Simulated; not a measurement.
**Run report: C6F, single-point calculation (part 2 of 3)**

The same run, continued: C6F (slab, 7 atoms in the cell); DFT PBEsol, scalar-relativistic, plane waves, PAW, spin-polarised; cutoff 420 eV, 12×12×1 k-mesh, Gaussian smearing of 0.05 eV, collinear spins. The structure derives from an entry of the Crystallography Open Database. It belongs to a series of runs on one base structure; here: F lifted by +2.00 A from its best place.

Geometry of the input (Å; fractional positions):
```
2.4988  0.0000  0.0000
-1.2494  2.1640  0.0000
0.0000  0.0000  23.6835
C  0.6667  0.3333  0.3589
C  0.3333  0.6667  0.3810
C  0.3333  0.6667  0.4467
C  0.6667  0.3333  0.4607
C  0.6667  0.3333  0.5926
C  0.3333  0.6667  0.5928
F  0.3333  0.6667  0.7486
```

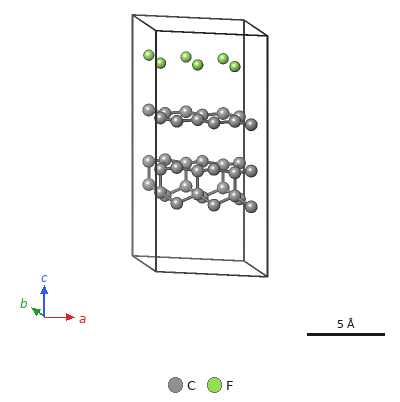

*The structure (ball-and-stick view of the 3 × 2 repeat of the cell, with the vacuum cut short, seen slightly off an axis).*

**The program's output, continued**
```
SCF iter   1: F=—  HF=-2275.536052 eV  |F-HF|=—  |Δ(HF+E_count)|=         —  Δρ=6.34e-2 (↑3.69e-2 ↓6.34e-2)  dr2=4.66e1  dr2_m=7.23e-1  M=0.189 μB ∫|m|=0.248 μB  β_m=0.30  ethr=3.10e-3  p=-0.000 e·Å  D=-4.53e-7 V/Å  ΔV_dip=0.00 eV  dr2_dipole=2.74e1  V_vac-E_F(+/−)=8.98/8.98 eV  ⟨swp⟩=8.1  Hψ=5122  notcnv=0  defer=7
efield: sawtooth ramp at fractional position 0.0338 (placed from the atoms, in the widest stretch of the axis that holds none; the zero of the levels goes with the place), width 0.0400; the density the first Hamiltonian is built on has a dipole p = -0.000 e·Å; the dipole correction subtracts the counter field D = -4.53e-7 V/Å, which shifts the + side's vacuum level by +0.00 eV against the − side's; the planar-averaged density in the ramp window peaks in size at 7.0e-7 e/Å³
preconditioner: auto → LDOS  [metal: Δε(μ)=0.047 eV  Ē_g=15.406 eV  σ=0.050 eV  W_gap=0.49  n_scr=16 (ndim 8)  ℏωp=18.3 eV  f_vac=0.498  D(μ)=4.63/eV (n_scr^D=18)]
spin=Collinear: LDOS preconditioning applied to the charge; magnetization (m = ρ↑ − ρ↓) channel mixes plain (no charge-response kernel on spin).
SCF iter   2: F=—  HF=-2274.291237 eV  |F-HF|=—  |Δ(HF+E_count)|=    1.24e0  Δρ=4.68e-2 (↑2.70e-2 ↓4.68e-2)  dr2=3.50e1  dr2_m=2.71e-1  M=0.245 μB ∫|m|=0.284 μB  β_m=0.30  ethr=3.10e-3  p=-0.028 e·Å  D=-3.99e-2 V/Å  ΔV_dip=0.95 eV  dr2_dipole=2.11e1  V_vac-E_F(+/−)=9.49/8.54 eV  ⟨swp⟩=2.4  Hψ=1826  notcnv=0  defer=88  κ⁻¹=1.0e0(r=1)
SCF iter   3: F=—  HF=-2273.743194 eV  |F-HF|=—  |Δ(HF+E_count)|=   5.48e-1  Δρ=4.36e-2 (↑3.73e-2 ↓4.36e-2)  dr2=6.24e0  dr2_m=3.77e-1  M=1.012 μB ∫|m|=1.022 μB  β_m=1.00  ethr=3.10e-3  p=-0.160 e·Å  D=-2.26e-1 V/Å  ΔV_dip=5.35 eV  dr2_dipole=1.74e0  V_vac-E_F(+/−)=11.02/5.65 eV  ⟨swp⟩=5.8  Hψ=2874  notcnv=0  defer=93  κ⁻¹=2.6e-3(r=2)
SCF iter   4: F=—  HF=-2272.960748 eV  |F-HF|=—  |Δ(HF+E_count)|=   7.82e-1  Δρ=2.38e-2 (↑1.06e-2 ↓2.38e-2)  dr2=1.79e0  dr2_m=2.94e-1  M=0.776 μB ∫|m|=0.803 μB  β_m=0.30  ethr=3.10e-3  p=-0.097 e·Å  D=-1.37e-1 V/Å  ΔV_dip=3.25 eV  dr2_dipole=9.24e-1  V_vac-E_F(+/−)=10.15/6.89 eV  ⟨swp⟩=3.6  Hψ=2213  notcnv=0  defer=89  κ⁻¹=8.8e-4(r=3)
SCF iter   5: F=—  HF=-2273.049138 eV  |F-HF|=—  |Δ(HF+E_count)|=   8.84e-2  Δρ=1.85e-2 (↑7.05e-3 ↓1.85e-2)  dr2=8.43e-1  dr2_m=1.60e-1  M=0.835 μB ∫|m|=0.858 μB  β_m=1.00  ethr=3.10e-3  p=-0.109 e·Å  D=-1.53e-1 V/Å  ΔV_dip=3.63 eV  dr2_dipole=5.86e-1  V_vac-E_F(+/−)=10.23/6.59 eV  ⟨swp⟩=1.3  Hψ=1181  notcnv=0  defer=89  κ⁻¹=8.7e-4(r=4)
SCF iter   6: F=—  HF=-2273.120343 eV  |F-HF|=—  |Δ(HF+E_count)|=   7.12e-2  Δρ=7.55e-3 (↑6.85e-3 ↓7.55e-3)  dr2=2.34e-1  dr2_m=8.26e-3  M=0.881 μB ∫|m|=0.902 μB  β_m=1.00  ethr=2.72e-3  p=-0.112 e·Å  D=-1.59e-1 V/Å  ΔV_dip=3.75 eV  dr2_dipole=1.06e-1  V_vac-E_F(+/−)=10.26/6.50 eV  ⟨swp⟩=1.3  Hψ=796  notcnv=0  defer=89  κ⁻¹=1.8e-5(r=5)
SCF iter   7: F=—  HF=-2273.153957 eV  |F-HF|=—  |Δ(HF+E_count)|=   3.36e-2  Δρ=3.48e-3 (↑3.48e-3 ↓2.80e-3)  dr2=1.27e-1  dr2_m=8.86e-4  M=0.895 μB ∫|m|=0.918 μB  β_m=1.00  ethr=7.54e-4  p=-0.121 e·Å  D=-1.70e-1 V/Å  ΔV_dip=4.03 eV  dr2_dipole=6.69e-2  V_vac-E_F(+/−)=10.33/6.29 eV  ⟨swp⟩=2.5  Hψ=1514  notcnv=0  defer=96  κ⁻¹=1.2e-5(r=6)
SCF iter   8: F=—  HF=-2273.165247 eV  |F-HF|=—  |Δ(HF+E_count)|=   1.13e-2  Δρ=3.32e-3 (↑3.32e-3 ↓2.99e-3)  dr2=1.09e-1  dr2_m=2.15e-4  M=0.902 μB ∫|m|=0.925 μB  β_m=1.20  ethr=4.08e-4  p=-0.120 e·Å  D=-1.70e-1 V/Å  ΔV_dip=4.02 eV  dr2_dipole=5.40e-2  V_vac-E_F(+/−)=10.32/6.30 eV  ⟨swp⟩=1.6  Hψ=933  notcnv=0  defer=96
Mixer restart at iter 8: flushing history
spin-set hold released at iteration 8 (site moments contracting): the magnetisation degrees of freedom join the quasi-Newton model from the next iteration; the mixer history was flushed
SCF iter   9: F=—  HF=-2273.171268 eV  |F-HF|=—  |Δ(HF+E_count)|=   6.02e-3  Δρ=2.71e-3 (↑2.43e-3 ↓2.71e-3)  dr2=2.60e-2  dr2_m=2.07e-3  M=0.936 μB ∫|m|=0.960 μB  β_m=0.65  ethr=3.53e-4  p=-0.123 e·Å  D=-1.74e-1 V/Å  ΔV_dip=4.12 eV  dr2_dipole=7.83e-5  V_vac-E_F(+/−)=10.37/6.25 eV  ⟨swp⟩=1.7  Hψ=893  notcnv=0  defer=97
density mixer auto → msr1: a metal under ldos (density of states about μ 1.15 of a free-electron gas's, 16 screened modes)
SCF iter  10: F=—  HF=-2273.183638 eV  |F-HF|=—  |Δ(HF+E_count)|=   1.24e-2  Δρ=3.52e-3 (↑1.56e-3 ↓3.52e-3)  dr2=1.25e-1  dr2_m=4.86e-3  M=0.964 μB ∫|m|=0.999 μB  β_m=0.72  ethr=8.39e-5  p=-0.128 e·Å  D=-1.80e-1 V/Å  ΔV_dip=4.27 eV  dr2_dipole=7.48e-2  V_vac-E_F(+/−)=10.42/6.15 eV  ⟨swp⟩=2.3  Hψ=1165  notcnv=0  defer=98  recentre
SCF iter  11: F=—  HF=-2273.185293 eV  |F-HF|=—  |Δ(HF+E_count)|=   1.66e-3  Δρ=2.67e-3 (↑1.04e-3 ↓2.67e-3)  dr2=4.92e-2  dr2_m=2.27e-3  M=0.944 μB ∫|m|=0.977 μB  β_m=0.66  ethr=8.39e-5  p=-0.128 e·Å  D=-1.81e-1 V/Å  ΔV_dip=4.28 eV  dr2_dipole=1.27e-3  V_vac-E_F(+/−)=10.40/6.12 eV  ⟨swp⟩=2.8  Hψ=1465  notcnv=0  defer=98
SCF iter  12: F=—  HF=-2273.184242 eV  |F-HF|=—  |Δ(HF+E_count)|=   1.05e-3  Δρ=1.61e-3 (↑3.96e-4 ↓1.61e-3)  dr2=2.01e-2  dr2_m=7.30e-4  M=0.937 μB ∫|m|=0.981 μB  β_m=0.68  ethr=8.39e-5  p=-0.129 e·Å  D=-1.82e-1 V/Å  ΔV_dip=4.31 eV  dr2_dipole=9.57e-3  V_vac-E_F(+/−)=10.38/6.07 eV  ⟨swp⟩=1.9  Hψ=961  notcnv=0  defer=97
SCF iter  13: F=—  HF=-2273.183690 eV  |F-HF|=—  |Δ(HF+E_count)|=   5.52e-4  Δρ=7.43e-4 (↑2.78e-4 ↓7.43e-4)  dr2=3.38e-3  dr2_m=1.95e-4  M=0.921 μB ∫|m|=0.977 μB  β_m=0.84  ethr=6.50e-5  p=-0.129 e·Å  D=-1.82e-1 V/Å  ΔV_dip=4.30 eV  dr2_dipole=6.72e-4  V_vac-E_F(+/−)=10.38/6.07 eV  ⟨swp⟩=1.5  Hψ=833  notcnv=0  defer=97
SCF iter  14: F=—  HF=-2273.183793 eV  |F-HF|=—  |Δ(HF+E_count)|=   1.02e-4  Δρ=6.07e-4 (↑4.21e-4 ↓6.07e-4)  dr2=3.48e-4  dr2_m=3.01e-4  M=0.899 μB ∫|m|=1.005 μB  β_m=0.92  ethr=1.09e-5  p=-0.129 e·Å  D=-1.83e-1 V/Å  ΔV_dip=4.33 eV  dr2_dipole=1.89e-5  V_vac-E_F(+/−)=10.38/6.06 eV  ⟨swp⟩=2.2  Hψ=1145  notcnv=0  defer=97
SCF iter  15: F=—  HF=-2273.184863 eV  |F-HF|=—  |Δ(HF+E_count)|=   1.07e-3  Δρ=1.02e-3 (↑9.89e-4 ↓1.02e-3)  dr2=1.18e-3  dr2_m=1.13e-3  M=0.878 μB ∫|m|=1.060 μB  β_m=0.96  ethr=1.12e-6  p=-0.130 e·Å  D=-1.83e-1 V/Å  ΔV_dip=4.34 eV  dr2_dipole=6.78e-4  V_vac-E_F(+/−)=10.38/6.04 eV  ⟨swp⟩=2.1  Hψ=1631  notcnv=0  defer=97  recentre
SCF iter  16: F=—  HF=-2273.183678 eV  |F-HF|=—  |Δ(HF+E_count)|=   1.19e-3  Δρ=4.58e-4 (↑3.55e-4 ↓4.58e-4)  dr2=9.52e-5  dr2_m=1.88e-4  M=0.903 μB ∫|m|=0.993 μB  β_m=0.94  ethr=1.12e-6  p=-0.129 e·Å  D=-1.83e-1 V/Å  ΔV_dip=4.33 eV  dr2_dipole=4.14e-6  V_vac-E_F(+/−)=10.38/6.05 eV  ⟨swp⟩=2.1  Hψ=1319  notcnv=0  defer=97
SCF iter  17: F=-2273.185087 eV  HF=-2273.184345 eV  |F-HF|=7.43e-4  |Δ(HF+E_count)|=   6.67e-4  Δρ=8.06e-4 (↑7.80e-4 ↓8.06e-4)  dr2=6.30e-6  dr2_m=7.38e-4  M=0.890 μB ∫|m|=1.042 μB  β_m=0.95  ethr=3.07e-7  p=-0.130 e·Å  D=-1.83e-1 V/Å  ΔV_dip=4.34 eV  dr2_dipole=4.92e-7  V_vac-E_F(+/−)=10.38/6.04 eV  ⟨swp⟩=2.7  Hψ=1438  notcnv=0  defer=97  recentre
SCF iter  18: F=-2273.185074 eV  HF=-2273.184352 eV  |F-HF|=7.21e-4  |Δ(HF+E_count)|=   7.76e-6  Δρ=8.01e-4 (↑7.81e-4 ↓8.01e-4)  dr2=1.20e-5  dr2_m=7.33e-4  M=0.891 μB ∫|m|=1.042 μB  β_m=0.36  ethr=2.03e-8  p=-0.130 e·Å  D=-1.83e-1 V/Å  ΔV_dip=4.34 eV  dr2_dipole=5.44e-6  V_vac-E_F(+/−)=10.38/6.04 eV  ⟨swp⟩=2.3  Hψ=1519  notcnv=0  defer=97
SCF iter  19: F=-2273.184124 eV  HF=-2273.183837 eV  |F-HF|=2.87e-4  |Δ(HF+E_count)|=   5.15e-4  Δρ=5.56e-4 (↑5.05e-4 ↓5.56e-4)  dr2=3.14e-5  dr2_m=3.30e-4  M=0.900 μB ∫|m|=1.010 μB  β_m=0.61  ethr=2.03e-8  p=-0.130 e·Å  D=-1.83e-1 V/Å  ΔV_dip=4.33 eV  dr2_dipole=1.62e-5  V_vac-E_F(+/−)=10.38/6.05 eV  ⟨swp⟩=3.0  Hψ=1703  notcnv=0  defer=97  recentre
SCF iter  20: F=-2273.186489 eV  HF=-2273.185413 eV  |F-HF|=1.08e-3  |Δ(HF+E_count)|=   1.58e-3  Δρ=1.11e-3 (↑1.09e-3 ↓1.11e-3)  dr2=2.18e-4  dr2_m=1.41e-3  M=0.880 μB ∫|m|=1.085 μB  β_m=0.84  ethr=2.03e-8  p=-0.130 e·Å  D=-1.83e-1 V/Å  ΔV_dip=4.35 eV  dr2_dipole=1.31e-4  V_vac-E_F(+/−)=10.38/6.04 eV  ⟨swp⟩=3.7  Hψ=2044  notcnv=0  defer=97
SCF iter  21: F=-2273.189086 eV  HF=-2273.188330 eV  |F-HF|=7.56e-4  |Δ(HF+E_count)|=   2.92e-3  Δρ=1.62e-3 (↑1.62e-3 ↓1.53e-3)  dr2=1.23e-3  dr2_m=2.87e-3  M=0.874 μB ∫|m|=1.164 μB  β_m=0.83  ethr=2.03e-8  p=-0.130 e·Å  D=-1.84e-1 V/Å  ΔV_dip=4.36 eV  dr2_dipole=8.75e-4  V_vac-E_F(+/−)=10.38/6.02 eV  ⟨swp⟩=3.9  Hψ=2157  notcnv=0  defer=97
SCF iter  22: F=-2273.183798 eV  HF=-2273.195095 eV  |F-HF|=1.13e-2  |Δ(HF+E_count)|=   6.76e-3  Δρ=2.83e-3 (↑2.83e-3 ↓1.85e-3)  dr2=1.22e-2  dr2_m=6.29e-3  M=0.870 μB ∫|m|=1.295 μB  β_m=0.92  ethr=2.03e-8  p=-0.131 e·Å  D=-1.85e-1 V/Å  ΔV_dip=4.37 eV  dr2_dipole=5.72e-3  V_vac-E_F(+/−)=10.38/6.01 eV  ⟨swp⟩=4.6  Hψ=2423  notcnv=0  defer=97  recentre
SCF iter  23: F=-2273.191564 eV  HF=-2273.189146 eV  |F-HF|=2.42e-3  |Δ(HF+E_count)|=   5.95e-3  Δρ=1.71e-3 (↑1.64e-3 ↓1.71e-3)  dr2=5.77e-4  dr2_m=3.27e-3  M=0.876 μB ∫|m|=1.184 μB  β_m=0.24  ethr=2.03e-8  p=-0.130 e·Å  D=-1.84e-1 V/Å  ΔV_dip=4.36 eV  dr2_dipole=2.71e-4  V_vac-E_F(+/−)=10.38/6.02 eV  ⟨swp⟩=4.6  Hψ=2477  notcnv=0  defer=97
SCF iter  24: F=-2273.188758 eV  HF=-2273.186742 eV  |F-HF|=2.02e-3  |Δ(HF+E_count)|=   2.40e-3  Δρ=1.41e-3 (↑1.34e-3 ↓1.41e-3)  dr2=2.01e-4  dr2_m=2.20e-3  M=0.879 μB ∫|m|=1.129 μB  β_m=0.62  ethr=2.03e-8  p=-0.130 e·Å  D=-1.84e-1 V/Å  ΔV_dip=4.36 eV  dr2_dipole=4.40e-5  V_vac-E_F(+/−)=10.38/6.03 eV  ⟨swp⟩=3.6  Hψ=2179  notcnv=0  defer=97  recentre
SCF iter  25: F=-2273.195873 eV  HF=-2273.193878 eV  |F-HF|=2.00e-3  |Δ(HF+E_count)|=   7.14e-3  Δρ=2.08e-3 (↑2.07e-3 ↓2.08e-3)  dr2=2.15e-3  dr2_m=4.95e-3  M=0.874 μB ∫|m|=1.267 μB  β_m=0.68  ethr=2.03e-8  p=-0.131 e·Å  D=-1.85e-1 V/Å  ΔV_dip=4.37 eV  dr2_dipole=9.38e-4  V_vac-E_F(+/−)=10.38/6.01 eV  ⟨swp⟩=4.5  Hψ=2422  notcnv=0  defer=97
SCF iter  26: F=-2273.210768 eV  HF=-2273.203961 eV  |F-HF|=6.81e-3  |Δ(HF+E_count)|=   1.01e-2  Δρ=2.58e-3 (↑2.58e-3 ↓2.42e-3)  dr2=4.47e-4  dr2_m=7.33e-3  M=0.886 μB ∫|m|=1.411 μB  β_m=0.43  ethr=2.03e-8  p=-0.131 e·Å  D=-1.85e-1 V/Å  ΔV_dip=4.38 eV  dr2_dipole=4.63e-5  V_vac-E_F(+/−)=10.39/6.01 eV  ⟨swp⟩=4.7  Hψ=2553  notcnv=0  defer=97
SCF iter  27: F=-2273.184798 eV  HF=-2273.186977 eV  |F-HF|=2.18e-3  |Δ(HF+E_count)|=   1.70e-2  Δρ=1.51e-3 (↑1.32e-3 ↓1.51e-3)  dr2=3.01e-3  dr2_m=2.27e-3  M=0.869 μB ∫|m|=1.126 μB  β_m=0.70  ethr=2.03e-8  p=-0.130 e·Å  D=-1.84e-1 V/Å  ΔV_dip=4.36 eV  dr2_dipole=1.45e-3  V_vac-E_F(+/−)=10.38/6.02 eV  ⟨swp⟩=5.5  Hψ=2902  notcnv=0  defer=97  recentre
SCF iter  28: F=-2273.212304 eV  HF=-2273.225292 eV  |F-HF|=1.30e-2  |Δ(HF+E_count)|=   3.83e-2  Δρ=2.77e-3 (↑2.70e-3 ↓2.77e-3)  dr2=1.33e-2  dr2_m=8.42e-3  M=0.910 μB ∫|m|=1.638 μB  β_m=0.75  ethr=2.03e-8  p=-0.132 e·Å  D=-1.86e-1 V/Å  ΔV_dip=4.40 eV  dr2_dipole=7.99e-3  V_vac-E_F(+/−)=10.40/5.99 eV  ⟨swp⟩=6.0  Hψ=3406  notcnv=0  defer=97
SCF iter  29: F=-2273.068855 eV  HF=-2273.257805 eV  |F-HF|=1.89e-1  |Δ(HF+E_count)|=   3.25e-2  Δρ=3.20e-3 (↑2.24e-3 ↓3.20e-3)  dr2=1.21e-1  dr2_m=5.75e-3  M=0.966 μB ∫|m|=2.003 μB  β_m=0.74  ethr=2.03e-8  p=-0.134 e·Å  D=-1.90e-1 V/Å  ΔV_dip=4.49 eV  dr2_dipole=7.37e-2  V_vac-E_F(+/−)=10.44/5.94 eV  ⟨swp⟩=6.2  Hψ=3643  notcnv=0  defer=96  recentre
SCF iter  30: F=-2272.980502 eV  HF=-2273.266791 eV  |F-HF|=2.86e-1  |Δ(HF+E_count)|=   8.99e-3  Δρ=4.44e-3 (↑1.82e-3 ↓4.44e-3)  dr2=1.80e-1  dr2_m=5.91e-3  M=0.972 μB ∫|m|=1.999 μB  β_m=0.75  ethr=2.03e-8  p=-0.136 e·Å  D=-1.92e-1 V/Å  ΔV_dip=4.54 eV  dr2_dipole=1.15e-1  V_vac-E_F(+/−)=10.46/5.92 eV  ⟨swp⟩=5.2  Hψ=3127  notcnv=0  defer=98  recentre
SCF iter  31: F=-2273.172224 eV  HF=-2273.229393 eV  |F-HF|=5.72e-2  |Δ(HF+E_count)|=   3.74e-2  Δρ=3.57e-3 (↑1.46e-3 ↓3.57e-3)  dr2=5.55e-2  dr2_m=6.84e-3  M=0.840 μB ∫|m|=1.606 μB  β_m=0.02  ethr=2.03e-8  p=-0.130 e·Å  D=-1.83e-1 V/Å  ΔV_dip=4.35 eV  dr2_dipole=9.29e-3  V_vac-E_F(+/−)=10.35/6.01 eV  ⟨swp⟩=6.2  Hψ=3499  notcnv=0  defer=98  recentre
SCF iter  32: F=-2273.229294 eV  HF=-2273.225651 eV  |F-HF|=3.64e-3  |Δ(HF+E_count)|=   3.74e-3  Δρ=2.76e-3 (↑2.20e-3 ↓2.76e-3)  dr2=2.77e-3  dr2_m=7.19e-3  M=0.888 μB ∫|m|=1.623 μB  β_m=0.02  ethr=2.03e-8  p=-0.131 e·Å  D=-1.85e-1 V/Å  ΔV_dip=4.38 eV  dr2_dipole=8.63e-4  V_vac-E_F(+/−)=10.38/6.00 eV  ⟨swp⟩=4.2  Hψ=2494  notcnv=0  defer=99
SCF iter  33: F=-2273.216133 eV  HF=-2273.227172 eV  |F-HF|=1.10e-2  |Δ(HF+E_count)|=   1.52e-3  Δρ=2.54e-3 (↑2.31e-3 ↓2.54e-3)  dr2=1.13e-2  dr2_m=6.63e-3  M=0.862 μB ∫|m|=1.617 μB  β_m=0.07  ethr=2.03e-8  p=-0.129 e·Å  D=-1.82e-1 V/Å  ΔV_dip=4.32 eV  dr2_dipole=6.54e-3  V_vac-E_F(+/−)=10.37/6.05 eV  ⟨swp⟩=3.2  Hψ=2037  notcnv=0  defer=99  recentre
SCF iter  34: F=-2273.234148 eV  HF=-2273.227266 eV  |F-HF|=6.88e-3  |Δ(HF+E_count)|=   9.41e-5  Δρ=2.47e-3 (↑2.43e-3 ↓2.47e-3)  dr2=1.66e-4  dr2_m=7.03e-3  M=0.886 μB ∫|m|=1.639 μB  β_m=0.12  ethr=2.03e-8  p=-0.130 e·Å  D=-1.84e-1 V/Å  ΔV_dip=4.35 eV  dr2_dipole=1.52e-5  V_vac-E_F(+/−)=10.38/6.03 eV  ⟨swp⟩=3.0  Hψ=1667  notcnv=0  defer=99
SCF iter  35: F=-2273.240100 eV  HF=-2273.235028 eV  |F-HF|=5.07e-3  |Δ(HF+E_count)|=   7.76e-3  Δρ=2.29e-3 (↑2.29e-3 ↓2.26e-3)  dr2=8.13e-4  dr2_m=6.04e-3  M=0.892 μB ∫|m|=1.715 μB  β_m=0.11  ethr=2.03e-8  p=-0.130 e·Å  D=-1.83e-1 V/Å  ΔV_dip=4.34 eV  dr2_dipole=2.14e-4  V_vac-E_F(+/−)=10.39/6.05 eV  ⟨swp⟩=4.1  Hψ=2283  notcnv=0  defer=99
SCF iter  36: F=-2273.247281 eV  HF=-2273.243708 eV  |F-HF|=3.57e-3  |Δ(HF+E_count)|=   8.68e-3  Δρ=1.92e-3 (↑1.92e-3 ↓1.86e-3)  dr2=7.37e-4  dr2_m=4.09e-3  M=0.891 μB ∫|m|=1.799 μB  β_m=0.20  ethr=2.03e-8  p=-0.128 e·Å  D=-1.81e-1 V/Å  ΔV_dip=4.29 eV  dr2_dipole=2.69e-5  V_vac-E_F(+/−)=10.39/6.10 eV  ⟨swp⟩=4.6  Hψ=2492  notcnv=0  defer=99
SCF iter  37: F=-2273.255543 eV  HF=-2273.256398 eV  |F-HF|=8.55e-4  |Δ(HF+E_count)|=   1.27e-2  Δρ=7.15e-4 (↑6.70e-4 ↓7.15e-4)  dr2=1.30e-3  dr2_m=3.99e-4  M=0.896 μB ∫|m|=1.984 μB  β_m=0.51  ethr=2.03e-8  p=-0.127 e·Å  D=-1.79e-1 V/Å  ΔV_dip=4.25 eV  dr2_dipole=1.46e-4  V_vac-E_F(+/−)=10.39/6.14 eV  ⟨swp⟩=5.6  Hψ=3110  notcnv=0  defer=99
SCF iter  38: F=-2273.256358 eV  HF=-2273.256365 eV  |F-HF|=7.51e-6  |Δ(HF+E_count)|=   3.26e-5  Δρ=5.69e-4 (↑3.97e-4 ↓5.69e-4)  dr2=3.06e-4  dr2_m=2.69e-4  M=0.887 μB ∫|m|=1.981 μB  β_m=0.75  ethr=2.03e-8  p=-0.128 e·Å  D=-1.81e-1 V/Å  ΔV_dip=4.29 eV  dr2_dipole=1.40e-6  V_vac-E_F(+/−)=10.38/6.09 eV  ⟨swp⟩=4.3  Hψ=2555  notcnv=0  defer=97
SCF iter  39: F=-2273.249973 eV  HF=-2273.256628 eV  |F-HF|=6.66e-3  |Δ(HF+E_count)|=   2.63e-4  Δρ=9.41e-4 (↑7.88e-4 ↓9.41e-4)  dr2=7.22e-3  dr2_m=5.75e-4  M=0.871 μB ∫|m|=2.074 μB  β_m=0.75  ethr=2.03e-8  p=-0.127 e·Å  D=-1.80e-1 V/Å  ΔV_dip=4.27 eV  dr2_dipole=1.48e-4  V_vac-E_F(+/−)=10.37/6.10 eV  ⟨swp⟩=5.2  Hψ=2693  notcnv=0  defer=97  recentre
SCF iter  40: F=-2273.256156 eV  HF=-2273.257154 eV  |F-HF|=9.97e-4  |Δ(HF+E_count)|=   5.25e-4  Δρ=3.62e-4 (↑2.82e-4 ↓3.62e-4)  dr2=1.02e-3  dr2_m=7.24e-5  M=0.882 μB ∫|m|=2.038 μB  ethr=2.03e-8  p=-0.128 e·Å  D=-1.80e-1 V/Å  ΔV_dip=4.27 eV  dr2_dipole=7.32e-5  V_vac-E_F(+/−)=10.38/6.11 eV  ⟨swp⟩=13.7  Hψ=6322  notcnv=0
Mixer restart at iter 40: flushing history
iteration 40: the SCF's residuals had fallen too slowly under its mixing. It goes on by minimising its free energy, and can end on another state than longer mixing would; under `scf.algorithm: density_mixing` no SCF does so, but by `scf.convergence.dm_fallback`
```

A run of the PBEsol single point behind this (7 atoms in its input) took 37 s on one thread of Intel Xeon 6975P-C (Granite Rapids), with a peak memory of 0.55 GiB. The command was `dft run input.yaml --threads 1 --pin off --max-ram 2560MiB --backend cpu --events-out ev --progress --plain --runs-dir out`. The host was shared, and the program was a development build.
